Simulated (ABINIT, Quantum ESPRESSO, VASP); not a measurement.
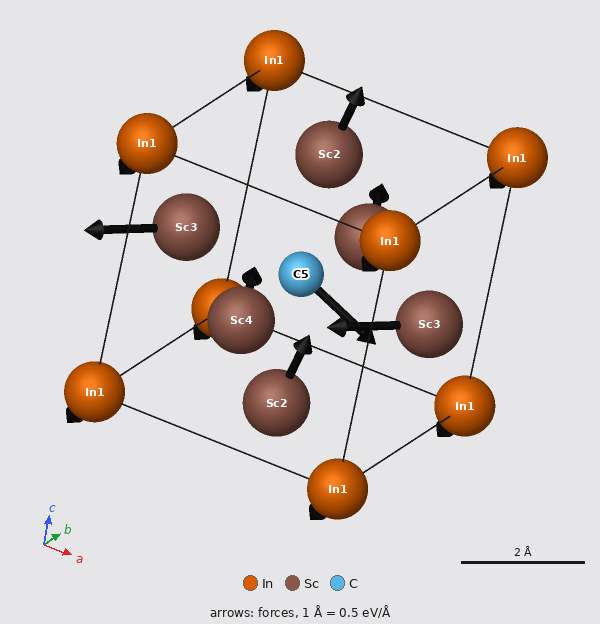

Sc₃InC (5 atoms) with its atoms moved off their places at random, by some hundredths of an ångström. The arrows are the forces from Quantum ESPRESSO (SSSP 1.3 efficiency). The parent cell is a structure listed in the Materials Project. It needn't be the stable form of this composition.

```
In Sc C
1.0
     4.55062    0.00000    0.00000
     0.00000    4.55062    0.00000
     0.00000    0.00000    4.55062
In Sc C
1 3 1
Direct
  0.00268 0.99776 0.00571
  0.49487 0.49478 0.98797
  0.00301 0.51426 0.49643
  0.50305 0.99356 0.49086
  0.48556 0.49437 0.50204
```

The same cell was run in three programs or potential sets. Alike in all runs: functional PBE; k mesh 6 × 6 × 6 on the run's cell of 5 atoms; occupations fermi-dirac, width 0.05 eV; no spin polarisation; no spin-orbit coupling. The table gives the size of the force on four of the five atoms, with the net force on the cell removed; ΔE is the energy above the undisplaced cell in the same program.

```tsv
program	force on Sc2 (eV/Å)	force on Sc3 (eV/Å)	force on Sc4 (eV/Å)	force on C5 (eV/Å)	ΔE (meV/atom)
Quantum ESPRESSO (SSSP 1.3 efficiency)	0.449	0.669	0.365	0.669	13.3
VASP (PBE potentials, release 64 In_d, Sc_sv, C)	0.453	0.671	0.364	0.674	13.3
ABINIT (JTH PAW PBE v2.0)	?	?	?	?	?
```

What does ABINIT (JTH PAW PBE v2.0) give?

Answer. 0.445 eV/Å on Sc2, 0.667 eV/Å on Sc3, 0.368 eV/Å on Sc4 and 0.678 eV/Å on C5, and ΔE = 13.1 meV/atom. The medians of the other rows are 0.451, 0.670, 0.364, 0.671 eV/Å and 13.3 meV/atom.

How well do the programs agree?

Answer. The force on C5, the largest, spans 0.669 to 0.678 eV/Å. Against the median force vectors, the rows deviate by 0.003 eV/Å rms as a rule, and ABINIT (JTH PAW PBE v2.0) most, by 0.010 eV/Å. With one functional throughout, the spread comes from potentials, basis sets and numerical settings. Deviations count direction as well as size.

Wall time of the runs with 5 atoms in the input: PBE single point in Quantum ESPRESSO (2 runs), 2.3 to 10 min each on one thread of Arm Neoverse V1. The hosts were shared with other jobs, which can slow a run. Quantum ESPRESSO was version 7.5.
